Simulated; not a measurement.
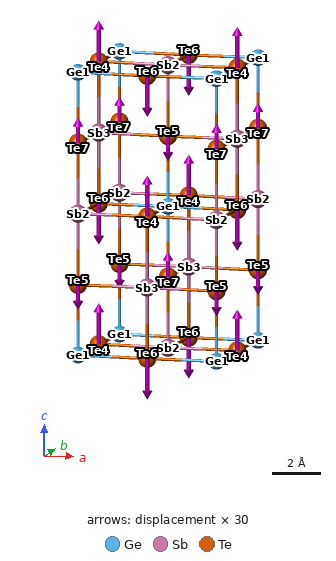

A relaxation of a crystal of GeSb2Te4 (set up in I-4m2). The starting structure is drawn; purple arrows show the displacements (the part carried along by the change of the cell is left out), 30 times their true length.

A ball-and-stick model of the conventional cell (2 times the calculation's cell), seen slightly off an axis. Lengths and directions refer to the drawn axes.

Case: relaxed functional: PBEsol.

Computed with DFT PBEsol, scalar-relativistic, plane waves, PAW. (plane-wave cutoff 420 eV; k-point mesh 8 × 8 × 8; occupations gaussian; smearing width 0.1 eV; no spin polarisation; cell and atoms relaxed; force threshold 0.01 eV/Å; at most 60 steps)

Question: Describe the change and its energy.

Answer: Over 3 accepted moves (4 points after the start) the energy falls by 12.4 meV per atom. Largest force component: 0.11 eV/Å at the start, 0.0043 eV/Å at the end. The pressure goes from −2.13 to 0.00 GPa. At 1 point the geometry stayed and the basis and grid were re-selected for the new cell (energy shift of 0.3 meV per atom at most each time). The largest moves relative to the cell, 0.058 Å, are those of Te4 and Te6. Te4 goes along +c. Sb and Ge stay in place. The drawn cell changes as follows: a = b 6.119 → 6.014 Å (−1.7 %), c 12.103 → 11.886 Å (−1.8 %); the volume changes by −5.1 %. Among the contacts that change: Ge1–Te5 3.003 → 2.914 Å, Ge1–Te4 3.060 → 3.008 Å, Sb2–Te4 3.060 → 3.008 Å, Sb2–Te5 3.048 → 3.029 Å. Among the angles between lasting bonds that change: Ge1–Te6–Ge1 179.3° → 177.0°, Sb2–Te6–Sb2 179.3° → 177.0°, Te4–Ge1–Te4 179.3° → 177.0°. The space group stays I-4m2 (No. 119). The run took 6.5 min on 2 threads of Intel(R) Xeon(R) Processor @ 2.50GHz (Skylake/Cascade Lake), on a shared host, peak memory 0.99 GiB.
